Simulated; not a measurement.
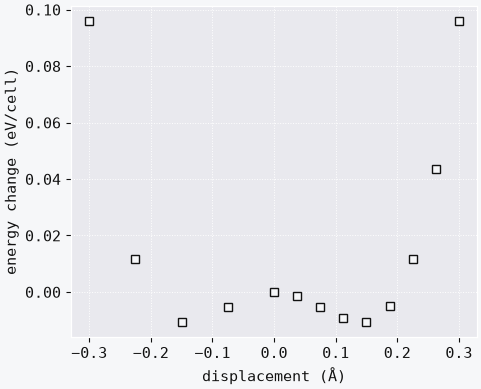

Plotted: energy change against displacement.

Computed with an electronic-structure code: all atoms of one element of a crystal moved along a line, all else fixed, by plane-wave density functional theory with PAW datasets, free energies less that of the undisturbed cell, pressure positive in compression; scalar-relativistic. Level: PBE, no spin polarisation.

For which of these solids was it computed?
A. ZnS, P6_3mc (No. 186), 20.2 Å³/atom, moved element Zn, direction [0.0, 0.0, 1.0]
B. TiC, Fm-3m (No. 225), 10.2 Å³/atom, moved element C, direction [0.0, 0.0, 1.0]
C. BaTiO₃, Pm-3m (No. 221), 13.0 Å³/atom, moved element O, direction [0.70711, -0.70711, 0.0]

C, BaTiO₃: energy change from −0.0105 eV/cell to 0.0959 eV/cell. The others give: TiC, energy change from 0.00 eV/cell to 1.59 eV/cell; ZnS, energy change from 0.00 eV/cell to 5.98 eV/cell.

Cost: 28 of the runs behind this (PBE single point; inputs of 2 to 8 atoms) took 3.8 to 26 s of wall time each (median 11 s), on 1 to 2 threads of various AMD EPYC, Arm Neoverse and Intel Xeon processors. The hosts were shared, and the program was a development build.
